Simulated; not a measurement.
System: pyrite-type FeS₂, space group Pa-3, 12 atoms in the cell, relaxed with r2SCAN.

```cif
data_structure
_symmetry_space_group_name_H-M 'Pa-3'
_symmetry_Int_Tables_number 205
_cell_length_a 5.4030
_cell_length_b 5.4030
_cell_length_c 5.4030
_cell_angle_alpha 90.000
_cell_angle_beta 90.000
_cell_angle_gamma 90.000
_cell_volume 157.73
loop_
_atom_site_label
_atom_site_type_symbol
_atom_site_symmetry_multiplicity
_atom_site_Wyckoff_symbol
_atom_site_fract_x
_atom_site_fract_y
_atom_site_fract_z
_atom_site_occupancy
Fe1 Fe 4 a 0.00000 0.50000 0.50000 1
S1 S 8 c 0.38499 0.11501 0.88499 1
```

Computed with an electronic-structure code: PBE, built-in PAW set, no spin polarisation, no spin-orbit coupling, 6×6×6 k mesh, 420 eV cutoff, Fermi-Dirac smearing of 0.02 eV.

What will the density of states look like?

There is a gap; over the k points computed it is 0.61 eV. Within the window shown, the tallest peak of the filled states lies 0.5 eV under the valence-band top, at about 24 states per eV and cell.

LDA, GGA and most meta-GGA functionals understate gaps. The cell comes from a database of computed structures, and whether it is the stable form of this composition wasn't checked.

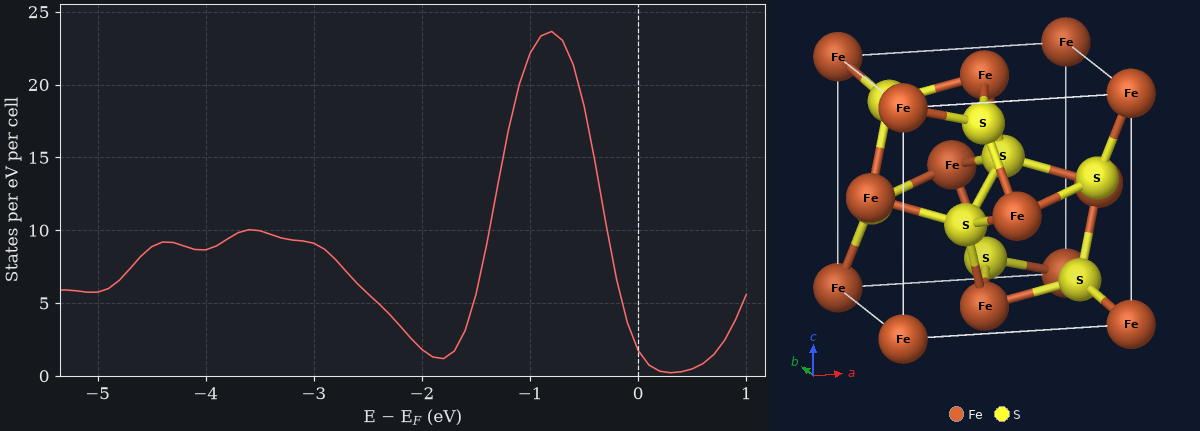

Density of states, beside the structure. Energies are counted from the Fermi level. The DOS curve is built from the levels of the k mesh with Gaussians 0.55 eV wide, which also blur the band edges; ripples of that width can come from the mesh.

The PBE band structure behind this (12 atoms in its input) took 4.7 s of wall time on 8 threads of AMD EPYC 7R43 (Zen 3). Launch command: `dft run input.yaml --threads 8 --pin off --max-ram 12902MiB --backend cpu --events-out ev --progress --plain --runs-dir out`. The host was shared, and the program was a development build.
